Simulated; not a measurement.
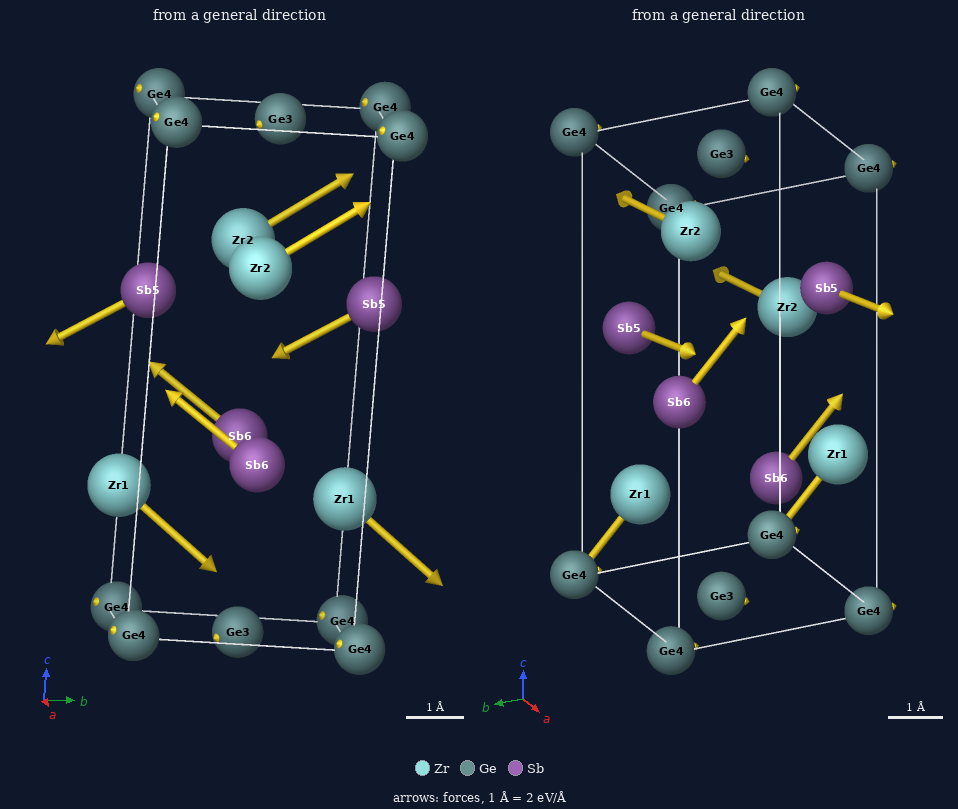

Drawn in the spheres-only manner and seen from two general directions. The box is the simulation cell; atoms on or close to its faces, edges and corners are drawn wherever they repeat. The arrows are the computed forces on the atoms.

System: ZrGeSb. Computed with DFT PBE, scalar-relativistic, plane waves, PAW. Settings: plane waves up to 420 eV, an 8×8×4 sampling of the Brillouin zone, Gaussian smearing of 0.1 eV, no spin polarisation.

### Judging by the arrows, is the geometry relaxed?

No. The atoms still feel forces of up to about 3.6 eV/Å, far above a usual threshold of 0.01 to 0.03 eV/Å.

The structure comes from a structure listed in the Materials Project. The cell was then strained or its atoms displaced on purpose. It was run through an electronic-structure code as a DFT input.

Timing: the PBE single point behind this (6 atoms in its input) took 34 s on one thread (processor not recorded). The program was a development build.
